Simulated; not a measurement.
**Run report: Al3Ni4N, geometry relaxation (part 1 of 3)**

The run: geometry relaxation of Al3Ni4N (slab, 8 atoms in the cell). Method and program: DFT PBEsol, scalar-relativistic, plane waves, PAW, no spin polarisation.

The structure derives from an entry of the Crystallography Open Database. The input holds or restrains some coordinates. Forces given for the steps count only the free coordinates. It belongs to a series of runs on one base structure; here: N put at a top Al site.

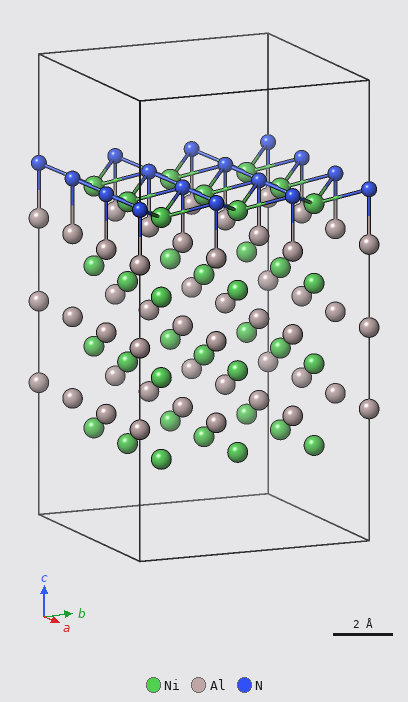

*The input geometry (ball-and-stick view of the 3 × 3 repeat of the cell, with the vacuum cut short, seen slightly off an axis). An atom can appear more than once, as a periodic image.*

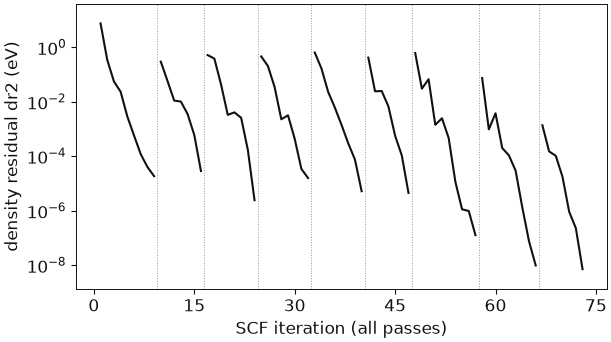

*Convergence of the self-consistent field: density residual dr2 against the SCF iteration. The dotted lines part the SCF passes of the relaxation: geometry steps, rejected trials and re-solves on a re-selected basis.*

The 9 passes take 7 to 10 iterations each, 73 in all.

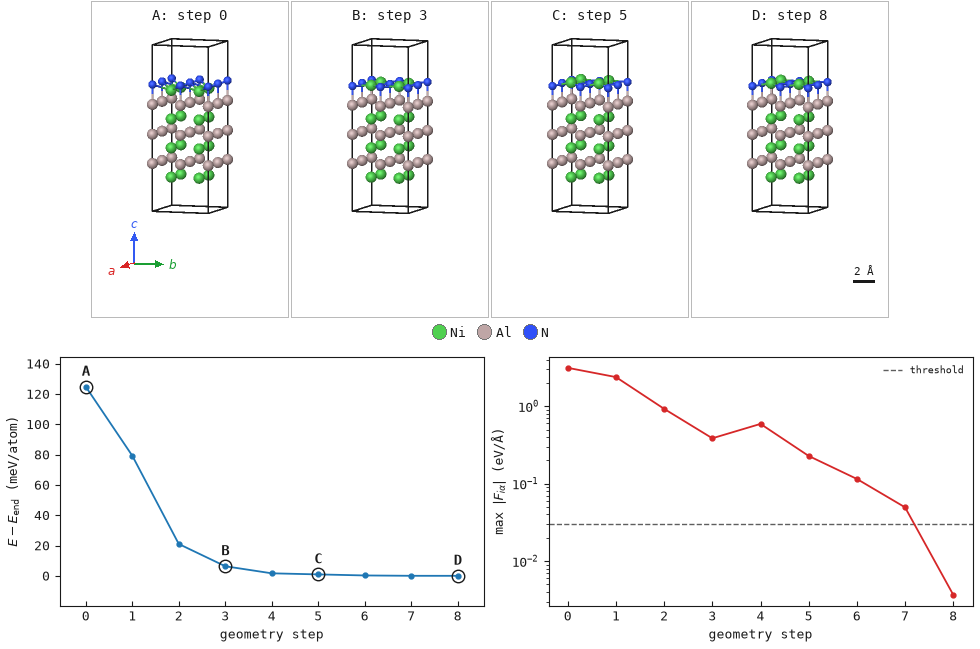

*Frames of the restrained relaxation (ball-and-stick view of the 2 × 2 repeat of the cell, with the vacuum cut short, seen slightly off an axis) above the curves, on which the letters mark them (the first geometry is step 0 here and step 1 in the log).*

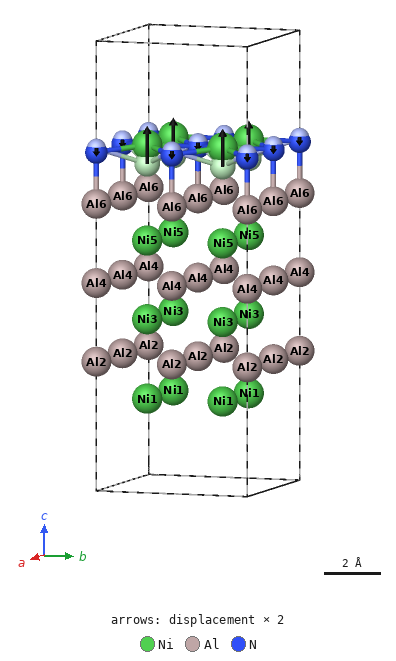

*Start (faint) and end (solid) with the displacements as black arrows, magnified 2 times (ball-and-stick view of the 2 × 2 repeat of the cell, with the vacuum cut short, seen slightly off an axis).*

After 8 geometry steps the energy has fallen by 125 meV per atom. The largest force component goes from 3.1 to 0.0037 eV/Å. Ni7 moves most: 0.69 Å. By element the largest moves are Ni 0.69 Å, N 0.16 Å, Al 0.07 Å. The cell doesn't change. Distances before and after: Ni7–N8 2.129 → 2.032 Å, Al6–N8 1.939 → 1.851 Å. Among the angles that change: N8–Ni7–N8 143.9° → 169.7°, Ni7–N8–Ni7 143.9° → 169.7°, Al6–N8–Ni7 71.9° → 95.1°. (Atoms are counted from 1 in the order of the input.)

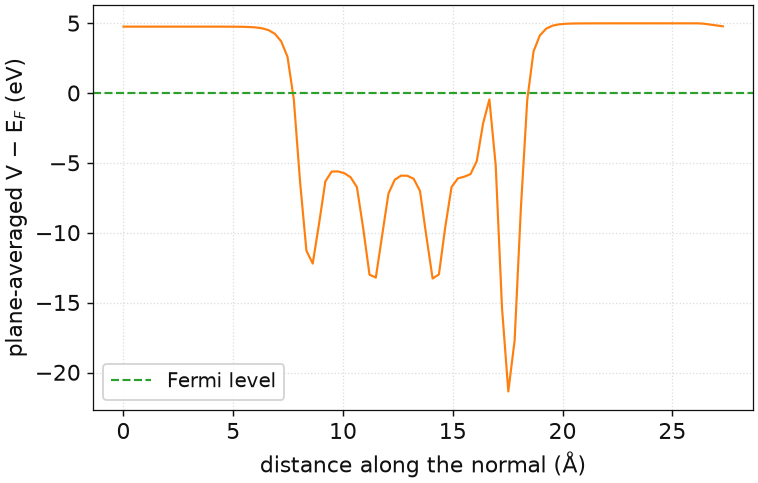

*Plane average of the electrostatic potential energy of an electron across the cell, from the Fermi level.*

The vacuum level lies 5.00 eV above the Fermi level on the upper side and 4.77 eV on the lower.

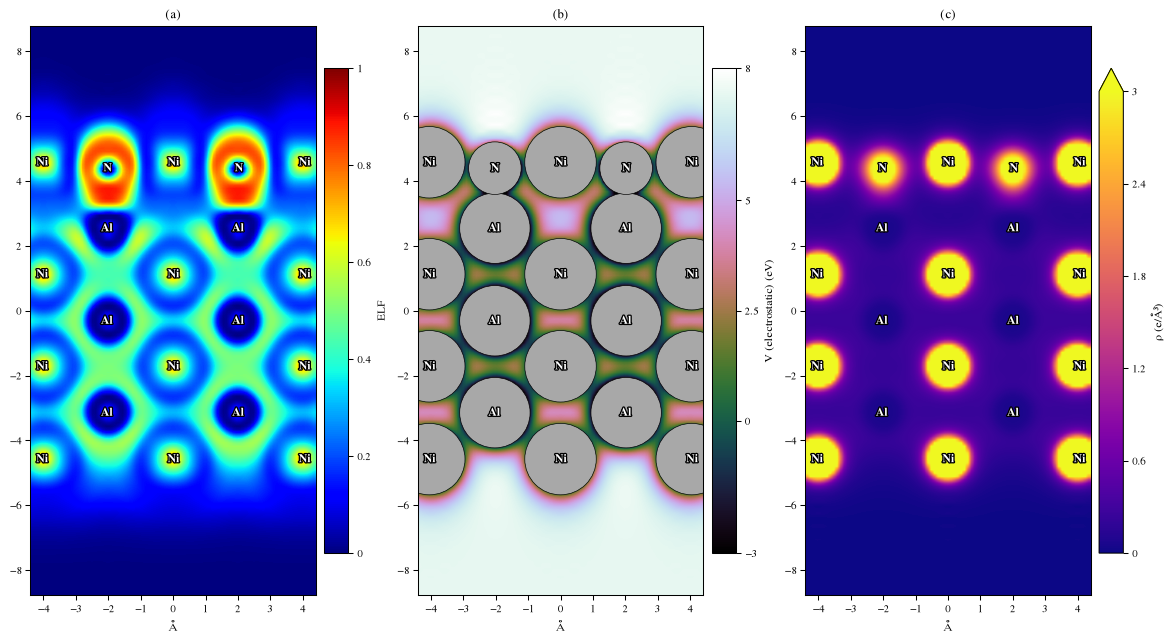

*(a) electron localisation function; (b) electrostatic potential (local pseudopotential plus Hartree) felt by an electron; (c) valence pseudo-density on the (110) plane of the calculation cell, a cut from vacuum to vacuum. Grey discs, where drawn, cover atomic cores.*

Al–N (1.85 Å): the density is about 0.76 e/Å³ at the midpoint; the ELF is about 0.90 at the midpoint. Ni–N (2.03 Å): ρ is about 0.59 e/Å³ halfway; the ELF is about 0.30 at the midpoint (no shared pair; the contact is polar). The density dies away to nearly zero in the vacuum. The strong features right at Ni lie inside the PAW spheres (semicore, d or f shells) and say nothing about bonding. Core electrons are frozen (PAW), so the fields are smoothed inside the atomic spheres.

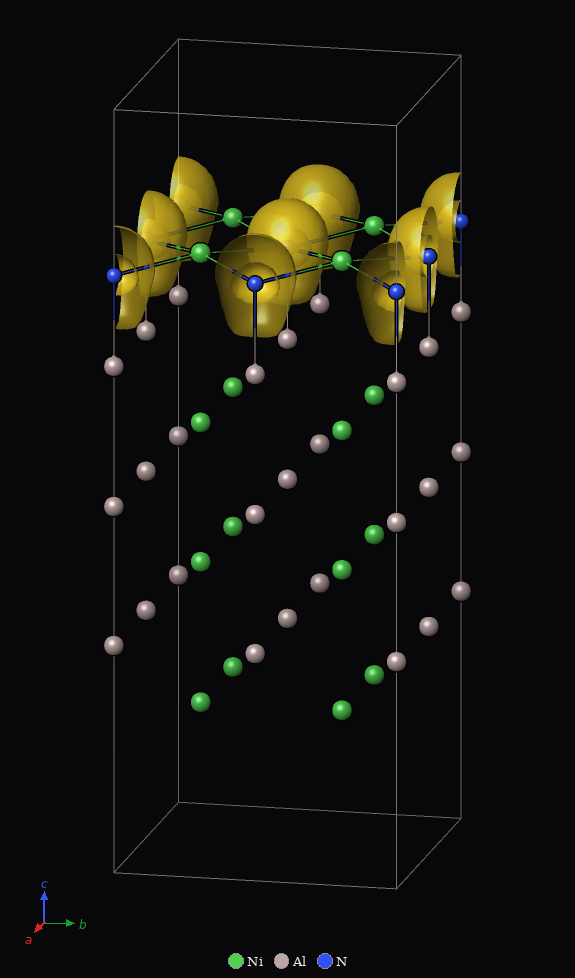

*Isosurface of the ELF at 0.7 (yellow), seen slightly off an axis. Core shells and regions of very low density are left out. Sticks mark near contacts.*

Profiles from the grid: Al–N (1.85 Å): the ELF is about 0.90 at the midpoint. Ni–N (2.03 Å): the ELF is about 0.30 at the midpoint; a polar contact without a shared pair, in a metal.

These pictures come from the run below.

## Input
```yaml
crystal:
  lattice:
    - [2.8621655562, 0.0, 0.0]
    - [0.0, 2.8621655562, 0.0]
    - [0.0, 0.0, 27.5864966686]
  atoms:
    - { symbol: Ni, position: [0.5, 0.5, 0.3081217634] }
    - { symbol: Al, position: [0.0, 0.0, 0.3599979692] }
    - { symbol: Ni, position: [0.5, 0.5, 0.4118741749] }
    - { symbol: Al, position: [0.0, 0.0, 0.463432543] }
    - { symbol: Ni, position: [0.5, 0.5, 0.5140172831] }
    - { symbol: Al, position: [0.0, 0.0, 0.5687870022] }
    - { symbol: Ni, position: [0.5, 0.5, 0.6151410487] }
    - { symbol: "N", position: [0.0, 0.0, 0.6390657974] }
basis:
  ecutwfc: 420
kpoints:
  mp_grid: { grid: [10, 10, 1] }
hamiltonian:
  xc: pbesol
scf:
  occupations: { method: gaussian, width: 0.1 }
output:
  forces: true
  eigenvalues: true
  write_density: true
  write_potential: true
  elf: true
  volumetric_format: npy
relax:
  adjacent_minimum: "off"
  f_tol: 0.03
  max_steps: 70
  constraints: [{ sites: [0, 1, 2] }]
efield:
  axis: 3
  dipole_correction: true
  ramp_width: 0.04
```

Command:
```bash
dft run input.yaml --threads 2 --pin off --max-ram 5120MiB --backend cpu --events-out ev --progress --plain --runs-dir out
```

## Output
```
Engine: dft, x86_64-unknown-linux-gnu
Pseudopotentials: kind: paw
Pseudopotential: Ni, paw, valence charge 18, recommended cutoff 420 eV (normal), Ni.paw
Pseudopotential: Al, paw, valence charge 3, recommended cutoff 420 eV (normal), Al.paw
Pseudopotential: N, paw, valence charge 5, recommended cutoff 420 eV (normal), N.paw
Functional definition: PBEsol
  exchange = pbesol_x
  correlation = pbesol_c
Crystal: 8 atoms, lattice volume = 225.988 Å³
Basis set: ecut = 420 eV, 4433 PW (Γ), exchange–correlation on 40×40×384 points (8 copies of the dense FFT grid, shifted against one another)
Bands: 52, of which v1, the nominal top of the filled ones, is band 43 counted from 1 (42 counted from 0)
Symmetry: 8 space group operations
Space group: P4mm (ITA 99), of the structure as read, at distance tolerance 6.1e-5 Å
k-points: 21 of 100
Non-local potential: Ni, projectors of the file, l = 0: 3, l = 1: 2, l = 2: 3, l = 3: 1
Non-local potential: Al, projectors of the file, l = 0: 2, l = 1: 2, l = 2: 1
Non-local potential: N, projectors of the file, l = 0: 2, l = 1: 2, l = 2: 1
PAW form: soft (Blöchl's): semilocal exchange-correlation on the pseudo side does not see the compensation charge
PAW frozen core: Ni, regenerated for the run's functional, and the local potential with it (the file was generated under x = pbe(κ = 0.804, μ = 0.2195149727645171), c = pbe(β = 0.06672455060314922))
PAW frozen core: Al, regenerated for the run's functional, and the local potential with it (the file was generated under x = pbe(κ = 0.804, μ = 0.2195149727645171), c = pbe(β = 0.06672455060314922))
PAW frozen core: N, regenerated for the run's functional, and the local potential with it (the file was generated under x = pbe(κ = 0.804, μ = 0.2195149727645171), c = pbe(β = 0.06672455060314922))
PAW one-centre angular grid: Ni, 590 points (default); XC on 64 Gauss nodes
PAW one-centre angular grid: Al, 110 points (default); XC on 64 Gauss nodes
PAW one-centre angular grid: N, 110 points (default); XC on 64 Gauss nodes
Initial density: superposition of atomic densities (neutral atoms: chi_scale 0, normalization atom), corrected by the library's trained network
Initial wavefunctions: pseudopotential atomic-orbital guess
Functional: x = pbesol(κ = 0.804, μ = 0.12345679012345678), c = pbesol(β = 0.046)
SCF iter   1: F=—  HF=-25172.582462 eV  |F-HF|=—  |Δ(HF+E_count)|=         —  Δρ=2.09e-2  dr2=7.49e0  ethr=1.77e-3  p=-0.117 e·Å  D=-9.34e-2 V/Å  ΔV_dip=2.58 eV  dr2_dipole=3.23e0  V_vac-E_F(+/−)=7.17/4.60 eV  ⟨swp⟩=12.0  Hψ=5756  notcnv=0  defer=4
efield: sawtooth ramp at fractional position 0.9536 (placed from the atoms, in the widest stretch of the axis that holds none; the zero of the levels goes with the place), width 0.0400; the density the first Hamiltonian is built on has a dipole p = -0.117 e·Å; the dipole correction subtracts the counter field D = -9.34e-2 V/Å, which shifts the + side's vacuum level by +2.58 eV against the − side's; the planar-averaged density in the ramp window peaks in size at 3.9e-6 e/Å³
preconditioner: auto → LDOS  [metal: Δε(μ)=0.008 eV  Ē_g=6.522 eV  σ=0.100 eV  W_gap=0.05  n_scr=48 (ndim 8)  ℏωp=18.2 eV  f_vac=0.567  D(μ)=6.18/eV (n_scr^D=30)  β→1.0]
SCF iter   2: F=—  HF=-25172.504219 eV  |F-HF|=—  |Δ(HF+E_count)|=   7.82e-2  Δρ=1.65e-2  dr2=3.42e-1  ethr=1.77e-3  p=-0.100 e·Å  D=-8.02e-2 V/Å  ΔV_dip=2.21 eV  dr2_dipole=4.84e-4  V_vac-E_F(+/−)=6.99/4.78 eV  ⟨swp⟩=2.6  Hψ=1737  notcnv=0  defer=58
SCF iter   3: F=—  HF=-25172.460098 eV  |F-HF|=—  |Δ(HF+E_count)|=   4.41e-2  Δρ=5.39e-3  dr2=5.53e-2  ethr=3.98e-4  p=-0.099 e·Å  D=-7.96e-2 V/Å  ΔV_dip=2.20 eV  dr2_dipole=6.49e-4  V_vac-E_F(+/−)=6.89/4.69 eV  ⟨swp⟩=2.1  Hψ=1650  notcnv=0  defer=58
SCF iter   4: F=—  HF=-25172.459371 eV  |F-HF|=—  |Δ(HF+E_count)|=   7.27e-4  Δρ=2.29e-3  dr2=2.31e-2  ethr=6.43e-5  p=-0.094 e·Å  D=-7.56e-2 V/Å  ΔV_dip=2.08 eV  dr2_dipole=5.18e-3  V_vac-E_F(+/−)=6.84/4.76 eV  ⟨swp⟩=2.4  Hψ=1783  notcnv=0  defer=56
SCF iter   5: F=—  HF=-25172.459888 eV  |F-HF|=—  |Δ(HF+E_count)|=   5.16e-4  Δρ=8.32e-4  dr2=2.86e-3  ethr=2.69e-5  p=-0.093 e·Å  D=-7.45e-2 V/Å  ΔV_dip=2.06 eV  dr2_dipole=4.06e-4  V_vac-E_F(+/−)=6.82/4.76 eV  ⟨swp⟩=1.7  Hψ=1165  notcnv=0  defer=56
SCF iter   6: F=—  HF=-25172.460185 eV  |F-HF|=—  |Δ(HF+E_count)|=   2.97e-4  Δρ=5.20e-4  dr2=5.74e-4  ethr=3.33e-6  p=-0.091 e·Å  D=-7.33e-2 V/Å  ΔV_dip=2.02 eV  dr2_dipole=1.12e-5  V_vac-E_F(+/−)=6.80/4.78 eV  ⟨swp⟩=1.7  Hψ=1332  notcnv=0  defer=56
SCF iter   7: F=—  HF=-25172.460264 eV  |F-HF|=—  |Δ(HF+E_count)|=   7.91e-5  Δρ=2.33e-4  dr2=1.19e-4  ethr=6.68e-7  p=-0.091 e·Å  D=-7.27e-2 V/Å  ΔV_dip=2.01 eV  dr2_dipole=6.66e-8  V_vac-E_F(+/−)=6.79/4.79 eV  ⟨swp⟩=1.9  Hψ=1278  notcnv=0  defer=56
SCF iter   8: F=—  HF=-25172.460276 eV  |F-HF|=—  |Δ(HF+E_count)|=   1.23e-5  Δρ=1.28e-4  dr2=4.02e-5  ethr=1.38e-7  p=-0.090 e·Å  D=-7.23e-2 V/Å  ΔV_dip=1.99 eV  dr2_dipole=8.59e-6  V_vac-E_F(+/−)=6.79/4.80 eV  ⟨swp⟩=2.0  Hψ=1391  notcnv=0  defer=56
SCF iter   9: F=-25172.460276 eV  HF=-25172.460288 eV  |F-HF|=1.20e-5  |Δ(HF+E_count)|=   1.15e-5  Δρ=9.71e-5  dr2=1.84e-5  ethr=2.62e-8  p=-0.090 e·Å  D=-7.21e-2 V/Å  ΔV_dip=1.99 eV  dr2_dipole=6.63e-7  V_vac-E_F(+/−)=6.79/4.80 eV  ⟨swp⟩=22.9  Hψ=12699  notcnv=0
SCF 1 converged in 9 iterations: F = -25172.460276 eV  dr2 = 1.84e-5
  greatest PAW one-centre occupation: 1.001 electrons in one spin orbital (limit 2), on the Ni atom at site 0 (counted from 0), in its partial waves of l = 1
relax step   1: F+E_penalty+E_count = -25172.46027600 eV  Δ(F+E_penalty+E_count) = +0.000e0 eV  max|allowed force component| = 3.126e0 eV/Å  Δτ_max = 0.0000 Å  (9 SCF iters, dr2 threshold 2.25e-5 eV, accepted)
Initial density: handed on by an earlier stage of this run
Initial wavefunctions: those handed on with the density
iter 1 solved again at ethr=3.47e-4 eV; its pass at ethr=3.10e-3 eV (dr2=2.98e-1 eV) is discarded
SCF iter   1: F=—  HF=-25172.847803 eV  |F-HF|=—  |Δ(HF+E_count)|=         —  Δρ=1.09e-2  dr2=2.95e-1  ethr=3.47e-4  p=-0.090 e·Å  D=-7.21e-2 V/Å  ΔV_dip=1.99 eV  dr2_dipole=5.47e-2  V_vac-E_F(+/−)=6.76/4.77 eV  ⟨swp⟩=1.4  Hψ=4190  notcnv=0  defer=49
efield: sawtooth ramp at fractional position 0.9536 (handed on by an earlier solve), width 0.0400; the density the first Hamiltonian is built on has a dipole p = -0.090 e·Å; the dipole correction subtracts the counter field D = -7.21e-2 V/Å, which shifts the + side's vacuum level by +1.99 eV against the − side's; the planar-averaged density in the ramp window peaks in size at 9.3e-6 e/Å³
preconditioner: auto → LDOS  [metal: Δε(μ)=0.018 eV  Ē_g=6.588 eV  σ=0.100 eV  W_gap=0.10  n_scr=48 (ndim 8)  ℏωp=18.2 eV  f_vac=0.565  D(μ)=5.92/eV (n_scr^D=18)  β→1.0]
SCF iter   2: F=—  HF=-25172.833298 eV  |F-HF|=—  |Δ(HF+E_count)|=   1.45e-2  Δρ=5.80e-3  dr2=5.77e-2  ethr=3.43e-4  p=-0.080 e·Å  D=-6.41e-2 V/Å  ΔV_dip=1.77 eV  dr2_dipole=2.29e-3  V_vac-E_F(+/−)=6.56/4.80 eV  ⟨swp⟩=2.0  Hψ=1712  notcnv=0  defer=49
SCF iter   3: F=—  HF=-25172.825781 eV  |F-HF|=—  |Δ(HF+E_count)|=   7.52e-3  Δρ=2.26e-3  dr2=1.10e-2  ethr=6.71e-5  p=-0.078 e·Å  D=-6.26e-2 V/Å  ΔV_dip=1.73 eV  dr2_dipole=3.62e-4  V_vac-E_F(+/−)=6.52/4.80 eV  ⟨swp⟩=2.3  Hψ=1970  notcnv=0  defer=54
SCF iter   4: F=—  HF=-25172.824626 eV  |F-HF|=—  |Δ(HF+E_count)|=   1.16e-3  Δρ=2.05e-3  dr2=1.01e-2  ethr=1.28e-5  p=-0.078 e·Å  D=-6.21e-2 V/Å  ΔV_dip=1.71 eV  dr2_dipole=1.16e-3  V_vac-E_F(+/−)=6.50/4.79 eV  ⟨swp⟩=2.9  Hψ=2150  notcnv=0  defer=54
SCF iter   5: F=—  HF=-25172.824485 eV  |F-HF|=—  |Δ(HF+E_count)|=   1.40e-4  Δρ=1.24e-3  dr2=3.53e-3  ethr=1.18e-5  p=-0.077 e·Å  D=-6.15e-2 V/Å  ΔV_dip=1.70 eV  dr2_dipole=2.95e-4  V_vac-E_F(+/−)=6.49/4.79 eV  ⟨swp⟩=1.0  Hψ=1049  notcnv=0  defer=54
SCF iter   6: F=—  HF=-25172.824562 eV  |F-HF|=—  |Δ(HF+E_count)|=   7.67e-5  Δρ=5.98e-4  dr2=6.01e-4  ethr=4.10e-6  p=-0.077 e·Å  D=-6.14e-2 V/Å  ΔV_dip=1.69 eV  dr2_dipole=7.57e-7  V_vac-E_F(+/−)=6.48/4.79 eV  ⟨swp⟩=1.9  Hψ=1260  notcnv=0  defer=54
SCF iter   7: F=-25172.824575 eV  HF=-25172.824579 eV  |F-HF|=4.43e-6  |Δ(HF+E_count)|=   1.71e-5  Δρ=8.55e-5  dr2=2.84e-5  ethr=1.16e-7  p=-0.077 e·Å  D=-6.15e-2 V/Å  ΔV_dip=1.70 eV  dr2_dipole=7.67e-6  V_vac-E_F(+/−)=6.49/4.79 eV  ⟨swp⟩=22.4  Hψ=13418  notcnv=0
SCF 2 converged in 7 iterations: F = -25172.824575 eV  dr2 = 2.84e-5
[... from here on the iterations of each SCF are left out, up to the last one ...]
relax step   2: F+E_penalty+E_count = -25172.82457481 eV  Δ(F+E_penalty+E_count) = -3.643e-1 eV  max|allowed force component| = 2.375e0 eV/Å  Δτ_max = 0.1005 Å  (7 SCF iters, dr2 threshold 1.00e-4 eV, accepted)
efield: sawtooth ramp at fractional position 0.9536 (handed on by an earlier solve), width 0.0400; the density the first Hamiltonian is built on has a dipole p = -0.077 e·Å; the dipole correction subtracts the counter field D = -6.15e-2 V/Å, which shifts the + side's vacuum level by +1.70 eV against the − side's; the planar-averaged density in the ramp window peaks in size at 7.1e-6 e/Å³
preconditioner: auto → LDOS  [metal: Δε(μ)=0.006 eV  Ē_g=6.655 eV  σ=0.100 eV  W_gap=0.03  n_scr=48 (ndim 8)  ℏωp=18.2 eV  f_vac=0.563  D(μ)=4.65/eV (n_scr^D=16)  β→1.0]
SCF 3 converged in 8 iterations: F = -25173.290534 eV  dr2 = 2.42e-6
  Residual-converged pass: ⟨swp⟩=1.0  Hψ=1177  notcnv=0  max |occ|·‖R‖ = 7.0e-9 eV (tolerance 1.0e-8 eV)  dr2=2.42e-6  dr2_onsite=4.24e-7  max |Δocc| = 2.1e-11
```

Run time: the PBEsol relaxation behind this (8 atoms in its input) took 93 s on 2 threads of Intel Xeon Platinum 8488C (Sapphire Rapids), with a peak memory of 0.63 GiB. The host was shared, and the program was a development build.
